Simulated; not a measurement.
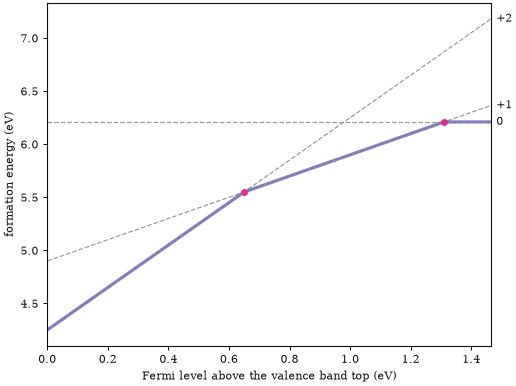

Plotted: formation energy of each charge state against the Fermi level for O vacancy in La₂Cu₂SeSO₂. The thick line follows the lowest charge state; the axis spans the host's computed gap.

Cell as given: a = 3.974 Å, b = 3.974 Å, c = 8.530 Å, α = 90.00°, β = 90.00°, γ = 90.00°; 8 atoms.

Method: plane-wave DFT with PAW datasets, no spin-orbit coupling: charge states of a defect in a supercell, each relaxed, energies with the Fermi level at the host's valence band top, point-charge and alignment terms added, levels over that top; states with a carrier in a band of the host get no energy and no level, and a charge is named only where none of them lies lower; host gap over the whole zone. Level: PBEsol.

- host atoms in supercell: 32
- wave cutoff: 420 eV
- k mesh: 2×2×2
- k shift: (0.5, 0.5, 0.5) (mesh steps)
- xc grid: 2
- gaussian smearing: 0.02 eV
- start displacement: 0 Å
- electrons started on: no chosen atoms
- host gap: 1.466 eV

Where do the charge transition levels lie?

The stable charge changes at 0.65 eV (+2/+1) and 1.31 eV (+1/0) above the valence band top.

Which charge is stable in p-type, intrinsic and n-type conditions?

The lowest state is +2 at the valence band top, +1 at mid-gap and 0 at the conduction band bottom, 1.47 eV higher.

Caveats: net starting moment lost; no random start, atoms held to the supercell's symmetry; small supercell.

Wall-clock times: PBEsol single point (32 atoms), 4.5 s; PBEsol relaxation (3 runs, 31 atoms), 68 to 80 s each. They ran on 8 threads of Arm Neoverse V1. Launch command: `dft run input.yaml --threads 8 --pin off --max-ram 14336MiB --backend cpu --events-out ev --progress --plain --runs-dir out`. Each time covers all that its run computed. The machines were shared, so the times are rough. The program was a development build.
